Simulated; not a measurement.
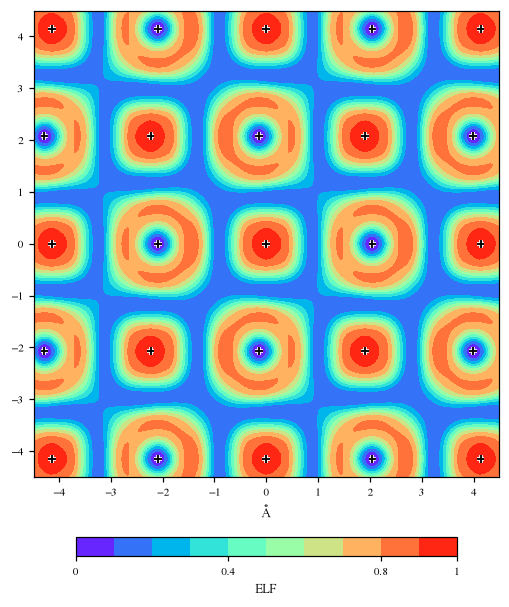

The electron localisation function on a plane through atoms (crosses mark nuclei in the plane).

All numbers below come from Kohn-Sham DFT of a periodic cell, PBEsol, built-in PAW.

Candidates:
A. TiOs, a = 3.08 Å, b = 3.08 Å, c = 3.08 Å, α = 90.00°, β = 90.00°, γ = 90.00°. Space group Pm-3m; computed pressure about −4 GPa in this cell.
B. CrN, a = 2.93 Å, b = 2.93 Å, c = 4.13 Å, α = 90.00°, β = 90.00°, γ = 90.00°. Space group P4/nmm; a cell that goes back to a database of computed crystals (as listed there, or changed since), not necessarily the ambient phase; not relaxed (largest force 0.3 eV/Å); computed pressure about −14 GPa in this cell; spin-polarised.

Which system is this?

Answer. Candidate B: CrN on the (11̄0) plane of the cell of the magnetic structure, which holds Cr and N. Cr–N (2.05 Å): the ELF peaks at about 0.80 in the valence shell of N, 0.6 Å from its nucleus, and is about 0.20 at the midpoint; no localised pair shows between them. Cr–N (2.09 Å): the ELF peaks at about 0.85 in the valence shell of N, 0.7 Å from its nucleus, and is about 0.25 at the midpoint: no shared electron pair shows on this line.

Of two timed runs behind this (inputs of 2 to 4 atoms), the shorter took 0.96 s of wall time and the longer 12 s, on 2 threads of Arm Neoverse V1. Of these: PBEsol single point, 12 s. Launch command: `dft run input.yaml --threads 2 --pin off --max-ram 5632MiB --backend cpu --events-out ev --progress --plain --runs-dir out`. The hosts were shared with other jobs. The program was a development build.
